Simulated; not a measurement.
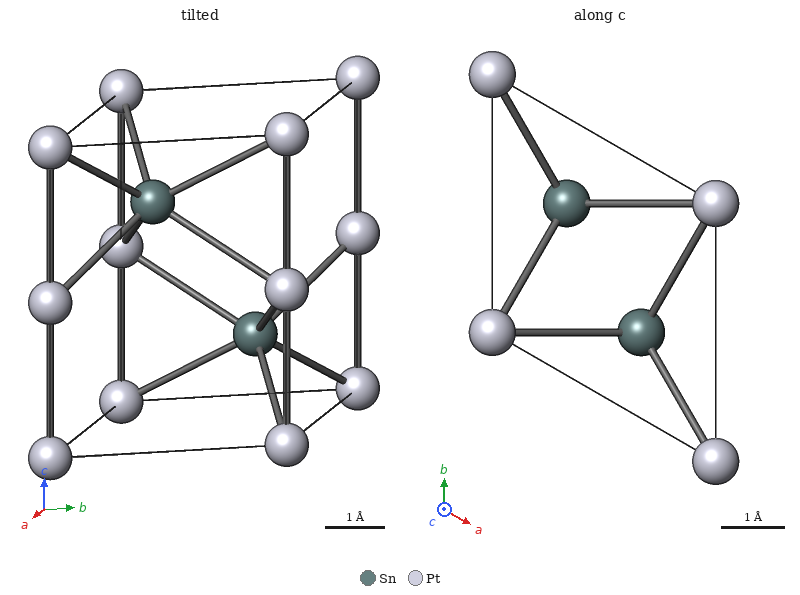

The image is a ball-and-stick drawing of a crystal, viewed slightly off an axis and along the c axis. The conventional unit cell is outlined; an atom on or near a face, edge or corner is repeated at each equivalent position. Cell: a = 4.12 Å, b = 4.12 Å, c = 5.44 Å, α = 90.00°, β = 90.00°, γ = 120.00°.

The initial geometry was a structure as deposited in the Crystallography Open Database. Earlier steps of the study, as a rule a relaxation of our own, may have changed the cell and positions, so they can lie some per cent off the listed ones. An electronic-structure calculation with the program was run on it.

Question: Describe the arrangement of the atoms.

Answer: Chemical formula SnPt. It belongs to space group P6_3/mmc (No. 194) and has a primitive hexagonal lattice. Prototype: nickel arsenide (NiAs) type. The cell has 4 atoms, namely 2 Sn, 2 Pt. Each Sn has six Pt at about 2.7 Å. The neighbours of Pt are six Sn and two Pt in a distorted cubic arrangement (about 2.7 Å to Sn, 2.7 Å to Pt). The bonds build a three-dimensional framework.

Computational set-up: DFT PBEsol, scalar-relativistic, plane waves, PAW, a cutoff energy of 420 eV, a 12×12×8 sampling of the Brillouin zone, Gaussian smearing of 0.1 eV, no spin polarisation.

Question: What does the calculation say: metal or gapped?

Answer: No gap: in this calculation bands cross the Fermi level.

Question: What are the atomic charges by Bader's partition?

Answer: Sn +0.88 e; Pt -0.88 e.

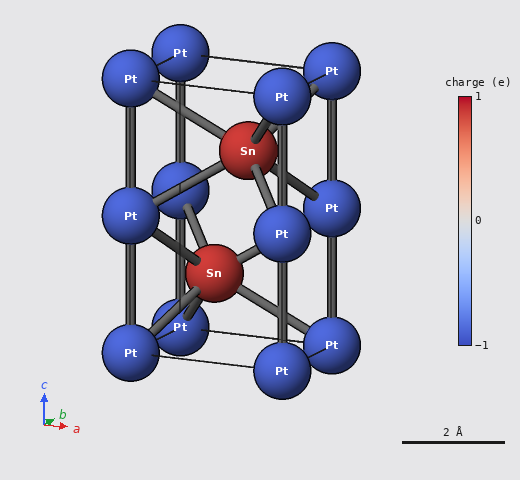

The atoms coloured by those charges. The run's cell of 4 atoms is drawn.

Question: Can this geometry be taken as optimised?

Answer: Yes. All forces vanish to within 0.01 eV/Å. The pressure is 0.0 GPa, close to zero.

A run of the PBEsol single point behind this (4 atoms in its input) needed 80 s of wall time on one thread of Arm Neoverse V2, with a peak memory of 0.71 GiB. Command: `dft run input.yaml --threads 1 --pin off --max-ram 2560MiB --backend cpu --events-out ev --progress --plain --runs-dir out`. The host was shared, and the program was a development build.
